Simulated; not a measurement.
Consider LaAu.

Space group Cmcm. The cell comes from a database of computed structures, not from a measurement.

```cif
data_structure
_symmetry_space_group_name_H-M 'P 1'
_symmetry_Int_Tables_number 1
_cell_length_a 3.9927
_cell_length_b 11.5606
_cell_length_c 4.7929
_cell_angle_alpha 90.000
_cell_angle_beta 90.000
_cell_angle_gamma 90.000
_cell_volume 221.23
loop_
_atom_site_label
_atom_site_type_symbol
_atom_site_fract_x
_atom_site_fract_y
_atom_site_fract_z
_atom_site_occupancy
La1 La 0.00000 0.13502 0.75000 1
La2 La 0.50000 0.63502 0.75000 1
La3 La 0.50000 0.36498 0.25000 1
La4 La 0.00000 0.86498 0.25000 1
Au1 Au 0.00000 0.41300 0.75000 1
Au2 Au 0.50000 0.91300 0.75000 1
Au3 Au 0.50000 0.08700 0.25000 1
Au4 Au 0.00000 0.58700 0.25000 1
```

Method: DFT PBE, scalar-relativistic, plane waves, PAW.

Q: How does the converged density differ from a superposition of free atoms?

A: Au–Au (3.13 Å): Δρ is +0.03 e/Å³ at the midpoint.
Au–La (3.17 Å): Δρ is +0.03 e/Å³ at the midpoint.
Over the whole cell, outside the masked cores, the largest gain, 0.05 e/Å³, lies 1.4 Å from a gold nucleus and 1.8 Å from a lanthanum one, and the largest loss lies at the edge of the masked core of Au.
The rearranged charge, half the integral of |Δρ|, is about 0.28 e an atom.
Bader charges: La +1.40 and Au −1.40 e. Among metals such charges hang on how the charge between the atoms is shared out.

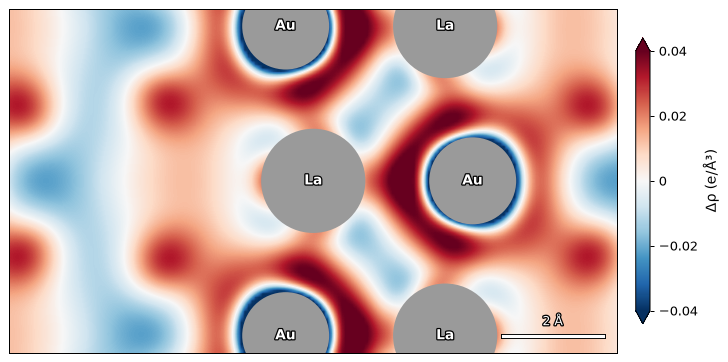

Computed deformation density: a map on the (101) plane of the conventional cell, with grey discs over the atomic cores.

Cores are masked to 1.0 Å (La) and 0.9 Å (Au).

Core electrons are frozen (PAW), so the fields are smoothed inside the atomic spheres.

Time and hardware: the run behind this (4 atoms in its input) took 2 min on one thread of Arm Neoverse N1, with a peak memory of 0.68 GiB. Command: `dft run input.yaml --threads 1 --pin off --max-ram 2560MiB --backend cpu --events-out ev --progress --plain --runs-dir out`. The host was shared, and the program was a development build.
